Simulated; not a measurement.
**What a change does: single-point calculation on SnO**

System: SnO (8 atoms in the cell).
Method of the first run: DFT PBE+D3(BJ), scalar-relativistic, plane waves, PAW, no spin polarisation.

The structure derives from an entry of the Crystallography Open Database. Text and figures count atoms from 1; the logs count them from 0 in places.

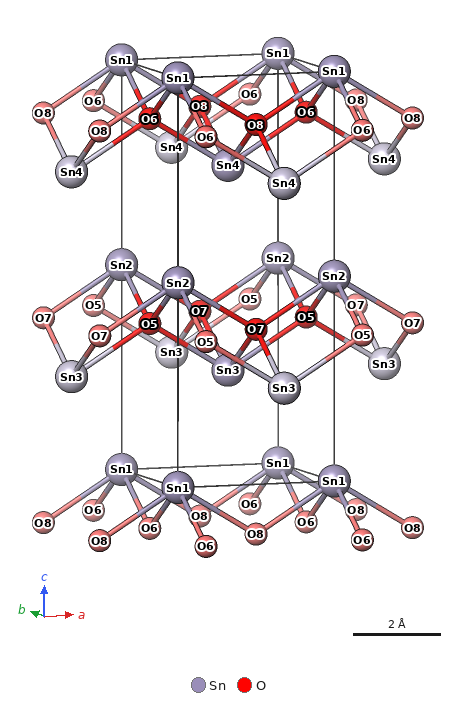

Figure 1. The input geometry (ball-and-stick view of the cell of the calculation, seen slightly off an axis; neighbours outside the cell are drawn fainter; atoms are numbered from 1 in the order of the input). Near neighbours in the crystal (not all of them lie inside the picture): Sn has 4 O at 2.24 Å; O has 4 Sn at 2.24 Å.

**Input file, the first run**
```yaml
crystal:
  lattice:
    - [2.7125066278, -2.7124990884, 0.0]
    - [2.7125066278, 2.7124990884, 0.0]
    - [0.0, 0.0, 9.5178525424]
  atoms:
    - { symbol: Sn, position: [-0.0001094899, 0.0001094899, 0.0002320635] }
    - { symbol: Sn, position: [0.0001094899, -0.0001094899, 0.5002320635] }
    - { symbol: Sn, position: [0.5001267851, 0.4998732149, 0.256772214] }
    - { symbol: Sn, position: [0.4998732149, 0.5001267851, 0.756772214] }
    - { symbol: O, position: [1.0001760648, 0.4998148992, 0.3784978612] }
    - { symbol: O, position: [-0.0001760648, 0.5001851008, 0.8784978612] }
    - { symbol: O, position: [0.5001851008, -0.0001760648, 0.3784978612] }
    - { symbol: O, position: [0.4998148992, 1.0001760648, 0.8784978612] }
basis:
  ecutwfc: 420
kpoints:
  mp_grid: { grid: [10, 10, 4] }
hamiltonian:
  xc: pbe
  dispersion: d3bj
scf:
  occupations: { method: gaussian, width: 0.1 }
output:
  forces: true
  stress: true
  eigenvalues: true
```

Launched with:
```bash
dft run input.yaml --threads 2 --pin off --max-ram 5120MiB --backend cpu --events-out ev --progress --plain --runs-dir out
```

Hardware: 2 threads of Intel Xeon @ 2.70GHz, 189 GiB of memory available, shared host.

**Output, shortened to warnings, some set-up lines, iterations and results (the first run)**
```
Warning: at least one further symmetry operation maps every atom of the structure, as the run holds it, onto an atom to within 2.48e-5 (fractional), and is not used: no operation is sought that the atoms, as the run holds them, miss by more than 2.00e-5, twice crystal.symmetry.tolerance (1.0e-5). The run uses 4 unitary operations. The run imposes no operation that its atoms and lattice do not …
Basis set: ecut = 420 eV, 2735 PW (Γ), exchange–correlation on 54×54×128 points (8 copies of the dense FFT grid, shifted against one another)
Symmetry: 4 space group operations
k-points: 93 of 400 (time reversal used)
Initial density: superposition of atomic densities (neutral atoms: chi_scale 0, normalization atom), corrected by the library's trained network
[...]
SCF iter   1: F=—  HF=-26368.617460 eV  |F-HF|=—  |Δ(HF+E_count)|=         —  Δρ=1.57e-3  dr2=1.42e-3  ethr=1.77e-3  ⟨swp⟩=6.2  Hψ=17366  notcnv=0
SCF iter   2: F=—  HF=-26368.619301 eV  |F-HF|=—  |Δ(HF+E_count)|=   1.84e-3  Δρ=8.71e-4  dr2=7.18e-4  ethr=1.78e-6  ⟨swp⟩=2.1  Hψ=8914  notcnv=0
SCF iter   3: F=—  HF=-26368.619962 eV  |F-HF|=—  |Δ(HF+E_count)|=   6.61e-4  Δρ=6.16e-4  dr2=3.86e-4  ethr=8.97e-7  ⟨swp⟩=2.1  Hψ=6202  notcnv=0
SCF iter   4: F=—  HF=-26368.619968 eV  |F-HF|=—  |Δ(HF+E_count)|=   5.71e-6  Δρ=1.00e-4  dr2=1.52e-5  ethr=4.83e-7  ⟨swp⟩=2.0  Hψ=5605  notcnv=0
SCF iter   5: F=—  HF=-26368.619971 eV  |F-HF|=—  |Δ(HF+E_count)|=   2.97e-6  Δρ=3.32e-5  dr2=1.75e-6  ethr=1.91e-8  ⟨swp⟩=2.9  Hψ=7861  notcnv=0
SCF iter   6: F=—  HF=-26368.619973 eV  |F-HF|=—  |Δ(HF+E_count)|=   1.73e-6  Δρ=9.40e-6  dr2=1.51e-7  ethr=2.19e-9  ⟨swp⟩=2.0  Hψ=5739  notcnv=0
SCF iter   7: F=-26368.619973 eV  HF=-26368.619973 eV  |F-HF|=9.19e-9  |Δ(HF+E_count)|=   5.23e-8  Δρ=2.26e-6  dr2=7.07e-9  ethr=1.25e-10  ⟨swp⟩=9.1  Hψ=16562  notcnv=0
SCF 1 converged in 7 iterations: F = -26368.619973 eV  dr2 = 7.07e-9
SCF converged after 7 iterations
Free energy (F): -26368.619973 eV
Harris-Foulkes:  -26368.619973 eV  (|F-HF|=9.19e-9)
Internal energy: -26368.618832 eV  (E = F + TS)
E sigma→0 (E₀):  -26368.619402 eV
Entropy (-TS):   -0.001141 eV (-0.143 meV/atom)
Fermi energy:    9.981698 eV
--- Per-component energies (eV) ---
  E_band       = -366.718734
  E_kinetic    = 1446.961363
  E_local      = -5218.575046  (includes V_loc(G=0)·N_el)
  E_nonlocal   = 64.104737
  E_hartree    = 2832.820713
  E_xc         = -1825.763851
  E_vxc        = -761.056807  (∫ρ·V_xc dr)
  E_paw        = -17177.864864  (= ΣΔE_a)
  E_vpaw       = -1563.806035  (= ΣTr[D̂ρ^β])
  E_aug_tail   = 0.009569  (compensation charges beyond the density's cutoff)
  E_ewald      = -6488.431177
  E_disp       = -1.880276  (pairwise vdW)
  E_smearing   = -0.001141  (= −TS)
  E_closure    = -0.000000  (closes the sum)
  Σ components = -26368.619973   (vs F -26368.619973, Δ=0.00e0)
--- Forces (eV/Å), atoms counted from 1 ---
  atom   1  Sn     0.00000000     0.00088948     0.00425285
  atom   2  Sn     0.00000000    -0.00088948     0.00425285
  atom   3  Sn     0.00000000    -0.00033500    -0.00479528
  atom   4  Sn     0.00000000     0.00033500    -0.00479528
  atom   5  O      0.00034465     0.00157648     0.00027182
  atom   6  O     -0.00034465    -0.00157648     0.00027182
  atom   7  O     -0.00034465     0.00157648     0.00027182
  atom   8  O      0.00034465    -0.00157648     0.00027182
  max |Σ_I F_I| component: 2.41e-6 eV/Å
--- Stress (GPa, compression-positive) ---
        0.048095       0.000000       0.000000
        0.000000       0.048557       0.000000
        0.000000       0.000000       0.018914
  P = ⅓ Tr σ = 0.0385 GPa (0.385 kbar)
```

The input of the second run differs as follows (lines with − go, lines with + come):
```diff
-    - [2.7125066278, -2.7124990884, 0.0]
-    - [2.7125066278, 2.7124990884, 0.0]
-    - [0.0, 0.0, 9.5178525424]
+    - [2.6853815615, -2.6853740975, 0.0]
+    - [2.6853815615, 2.6853740975, 0.0]
+    - [0.0, 0.0, 9.5829518208]
-    - { symbol: Sn, position: [-0.0001094899, 0.0001094899, 0.0002320635] }
-    - { symbol: Sn, position: [0.0001094899, -0.0001094899, 0.5002320635] }
-    - { symbol: Sn, position: [0.5001267851, 0.4998732149, 0.256772214] }
-    - { symbol: Sn, position: [0.4998732149, 0.5001267851, 0.756772214] }
-    - { symbol: O, position: [1.0001760648, 0.4998148992, 0.3784978612] }
-    - { symbol: O, position: [-0.0001760648, 0.5001851008, 0.8784978612] }
-    - { symbol: O, position: [0.5001851008, -0.0001760648, 0.3784978612] }
-    - { symbol: O, position: [0.4998148992, 1.0001760648, 0.8784978612] }
+    - { symbol: Sn, position: [-6.39948e-05, 6.39948e-05, 0.0008053968] }
+    - { symbol: Sn, position: [6.39948e-05, -6.39948e-05, 0.5008053968] }
+    - { symbol: Sn, position: [0.5000637279, 0.4999362721, 0.2561940628] }
+    - { symbol: Sn, position: [0.4999362721, 0.5000637279, 0.7561940628] }
+    - { symbol: O, position: [1.0000714463, 0.4999284107, 0.3785002701] }
+    - { symbol: O, position: [-7.14463e-05, 0.5000715893, 0.8785002701] }
+    - { symbol: O, position: [0.5000715893, -7.14463e-05, 0.3785002701] }
+    - { symbol: O, position: [0.4999284107, 1.0000714463, 0.8785002701] }
-  xc: pbe
+  xc: rpbe
```

How does the second run compare with the first run?

The total energies belong to different methods, so their difference says nothing on which is more stable or more accurate. The pressure goes from 0.04 to −8.11 GPa. The volume per atom goes from 17.51 to 17.28 Å³. The functional changes from PBE to RPBE. The SCF takes 8 iterations against 7. The plane waves at Γ go from 2735 to 2697.

**Output, shortened to warnings, some set-up lines, iterations and results (the second run)**
```
Warning: the atoms were moved onto the symmetric positions of the space group found under crystal.symmetry.tolerance 1.0e-5 (fractional; no operation is sought that the atoms, as they stand in a round, miss by more than twice it, and no atom is moved by as much as it), and the run uses the moved positions. Before a round's move an operation carried an atom to 5.37e-6 Å from where it should land, …
Basis set: ecut = 420 eV, 2697 PW (Γ), exchange–correlation on 54×54×144 points (8 copies of the dense FFT grid, shifted against one another)
Symmetry: 8 space group operations
k-points: 93 of 400
Initial density: superposition of atomic densities (neutral atoms: chi_scale 0, normalization atom), corrected by the library's trained network
[...]
SCF iter   1: F=—  HF=-26416.067620 eV  |F-HF|=—  |Δ(HF+E_count)|=         —  Δρ=3.52e-3  dr2=1.33e-2  ethr=1.77e-3  ⟨swp⟩=6.2  Hψ=17525  notcnv=0
SCF iter   2: F=—  HF=-26416.066778 eV  |F-HF|=—  |Δ(HF+E_count)|=   8.42e-4  Δρ=1.92e-3  dr2=3.00e-3  ethr=1.66e-5  ⟨swp⟩=2.2  Hψ=7933  notcnv=0
SCF iter   3: F=—  HF=-26416.067844 eV  |F-HF|=—  |Δ(HF+E_count)|=   1.07e-3  Δρ=6.07e-4  dr2=3.93e-4  ethr=3.76e-6  ⟨swp⟩=2.0  Hψ=5696  notcnv=0
SCF iter   4: F=—  HF=-26416.067771 eV  |F-HF|=—  |Δ(HF+E_count)|=   7.27e-5  Δρ=1.70e-4  dr2=3.94e-5  ethr=4.91e-7  ⟨swp⟩=3.0  Hψ=8154  notcnv=0
SCF iter   5: F=—  HF=-26416.067765 eV  |F-HF|=—  |Δ(HF+E_count)|=   5.59e-6  Δρ=7.26e-5  dr2=6.00e-6  ethr=4.92e-8  ⟨swp⟩=2.5  Hψ=7492  notcnv=0
SCF iter   6: F=—  HF=-26416.067765 eV  |F-HF|=—  |Δ(HF+E_count)|=   2.15e-7  Δρ=2.84e-5  dr2=9.91e-7  ethr=7.51e-9  ⟨swp⟩=2.4  Hψ=6524  notcnv=0
SCF iter   7: F=—  HF=-26416.067765 eV  |F-HF|=—  |Δ(HF+E_count)|=   1.52e-7  Δρ=9.35e-6  dr2=1.56e-7  ethr=1.24e-9  ⟨swp⟩=2.4  Hψ=7438  notcnv=0
SCF iter   8: F=-26416.067765 eV  HF=-26416.067765 eV  |F-HF|=5.82e-11  |Δ(HF+E_count)|=   3.22e-8  Δρ=9.66e-7  dr2=1.19e-9  ethr=1.25e-10  ⟨swp⟩=9.9  Hψ=18038  notcnv=0
SCF 1 converged in 8 iterations: F = -26416.067765 eV  dr2 = 1.19e-9
SCF converged after 8 iterations
Free energy (F): -26416.067765 eV
Harris-Foulkes:  -26416.067765 eV  (|F-HF|=5.82e-11)
Internal energy: -26416.066002 eV  (E = F + TS)
E sigma→0 (E₀):  -26416.066883 eV
Entropy (-TS):   -0.001763 eV (-0.220 meV/atom)
Fermi energy:    10.434698 eV
--- Per-component energies (eV) ---
  E_band       = -344.724586
  E_kinetic    = 1449.565305
  E_local      = -5181.764460  (includes V_loc(G=0)·N_el)
  E_nonlocal   = 58.266267
  E_hartree    = 2826.197749
  E_xc         = -1830.029348
  E_vxc        = -759.486070  (∫ρ·V_xc dr)
  E_paw        = -17217.145167  (= ΣΔE_a)
  E_vpaw       = -1563.710348  (= ΣTr[D̂ρ^β])
  E_aug_tail   = 0.009523  (compensation charges beyond the density's cutoff)
  E_ewald      = -6512.867412
  E_disp       = -8.319963  (pairwise vdW)
  E_core_change = 0.021505  (= ΣΔE_core)
  E_smearing   = -0.001763  (= −TS)
  E_closure    = -0.000000  (closes the sum)
  Σ components = -26416.067765   (vs F -26416.067765, Δ=0.00e0)
--- Forces (eV/Å), atoms counted from 1 ---
  atom   1  Sn     0.00000000    -0.00000229     0.00953355
  atom   2  Sn     0.00000000     0.00000229     0.00953355
  atom   3  Sn     0.00000000     0.00000229    -0.00953355
  atom   4  Sn     0.00000000    -0.00000229    -0.00953355
  atom   5  O      0.00000000     0.00036390     0.00000000
  atom   6  O      0.00000000    -0.00036390     0.00000000
  atom   7  O      0.00000000     0.00036390     0.00000000
  atom   8  O      0.00000000    -0.00036390     0.00000000
  max |Σ_I F_I| component: 5.20e-18 eV/Å
--- Stress (GPa, compression-positive) ---
       -7.541013       0.000000       0.000000
        0.000000      -7.540539       0.000000
        0.000000       0.000000      -9.243479
  P = ⅓ Tr σ = -8.1083 GPa (-81.083 kbar)
```

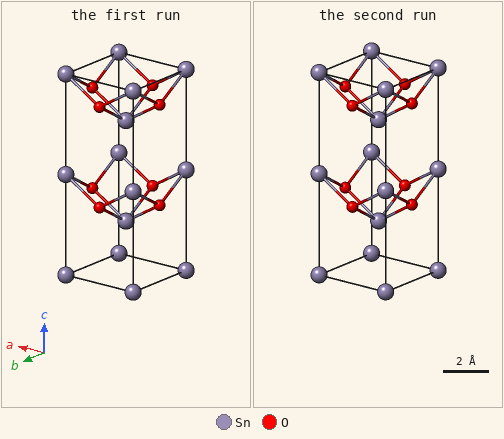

Figure 2. The two input geometries at one scale (ball-and-stick view of the cell of the calculation, seen at an oblique angle). The largest moves relative to the cell, 0.006 Å, are those of Sn atoms. Largest moves by element: Sn 0.006 Å, O 0.001 Å. (The mean shift of all atoms is removed.) Cell: a = b 3.836 → 3.798 Å (−1.0 %), c 9.518 → 9.583 Å (+0.7 %). Volume −1.3 %. Among the contacts that change: O–Sn 2.241 → 2.231 Å.

**The two runs side by side**

```tsv
quantity	the first run	the second run
outcome	converged	converged
free energy per atom (eV)	−3296.0775	−3302.0085
gap on the mesh (eV)	0.00	0.00
pressure (GPa)	0.04	−8.11
volume per atom (Å³)	17.51	17.28
largest force (eV/Å)	0.005	0.010
SCF iterations	7	8
irreducible k-points	93	93
plane waves at Γ	2735	2697
wall time (shared host)	24 s	24 s
```

For the second run: Warnings: the structure was made exactly symmetric. The cell is under a tension of 8.1 GPa at this level, so it is not at its equilibrium volume.
